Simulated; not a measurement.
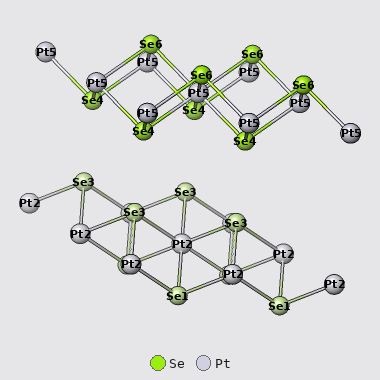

The system is a bilayer of two PtSe₂ sheets (1T type), the upper one turned by 180 degrees about the normal (6 atoms in the cell); the picture shows the structure at the first grid point; the lower layer is drawn fainter. 
- The upper layer of a bilayer is slid over the lower one; relaxed at each slide: nothing; the origin of the map has Se4 above Se3; the distance between the facing planes is held at 3.11 Å.
- Places are given modulo a cell vector. The map is drawn in real space over the plane of the slide.
- Grid: 6 × 6 points; 7 points were computed and 29 follow by symmetry.
- Energies are in J/m², from the lowest grid point.
- At a held distance the lowest stacking need not be the one that binds best once the distance relaxes.
- The calculation used an electronic-structure code, DFT PBE+D3(BJ), scalar-relativistic, plane waves, PAW. Settings: cutoff 420 eV, k-mesh 9×9×1, gaussian smearing 0.05 eV, no spin polarisation.

Its coordinates:

```xyz
6
Lattice="3.7070 0.0000 0.0000 -1.8535 3.2104 0.0000 0.0000 0.0000 22.7982" Properties=species:S:1:pos:R:3 pbc="T T T"
Se    1.8535    1.0701    4.5000
Pt    0.0000    0.0000    5.8245
Se    0.0000    2.1403    7.1491
Se    0.0000    2.1403   10.2591
Pt    1.8535    3.2104   11.5836
Se    1.8535    1.0701   12.9082
```

Range: slide of the upper layer along the first cell vector from 0.000 to 0.833; slide of the upper layer along the second cell vector from 0.000 to 0.833.

Q: What will the energy surface look like?

A: The lowest grid point is at (2/6, 4/6) of the cell vectors; the map holds 2 wells of about this depth. The highest grid point, (0/6, 0/6) of the cell vectors, lies 0.297 J/m² above the lowest. On the interpolated surface the easiest way out of the lowest well to a well of about the same depth near (4/6, 2/6) of the cell vectors passes a barrier of about 0.021 J/m². Facing atoms of the upper layer at the lowest point: Se above Se of a deeper plane, the Pt behind them above Se; at the highest: Se above Se, the Pt behind them above Pt.

| second ↓, first → | 0/6 | 1/6 | 2/6 | 3/6 | 4/6 | 5/6 |
| --- | --- | --- | --- | --- | --- | --- |
| 5/6 | 0.217 | 0.112 | 0.024 | 0.024 | 0.112 | 0.217 |
| 4/6 | 0.080 | 0.024 | 0.000 | 0.024 | 0.080 | 0.112 |
| 3/6 | 0.021 | 0.024 | 0.024 | 0.021 | 0.024 | 0.024 |
| 2/6 | 0.080 | 0.112 | 0.080 | 0.024 | 0.000 | 0.024 |
| 1/6 | 0.217 | 0.217 | 0.112 | 0.024 | 0.024 | 0.112 |
| 0/6 | 0.297 | 0.217 | 0.080 | 0.021 | 0.080 | 0.217 |

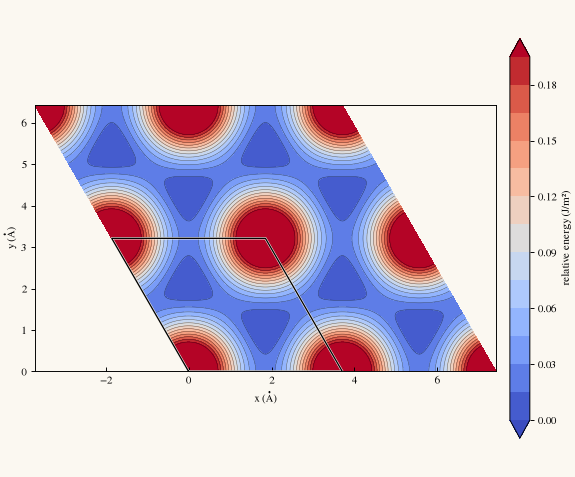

The picture shows filled contours, the outline of one cell of the 2 × 2 shown, one colour for all values above the top of the scale. Between grid points the surface is interpolated.

Time for the 7 points that were run: 3.2 min on 2 threads of AMD EPYC 7R43 64-Core Processor (Zen 3), on a shared host.

PAW datasets: the set soft_1.
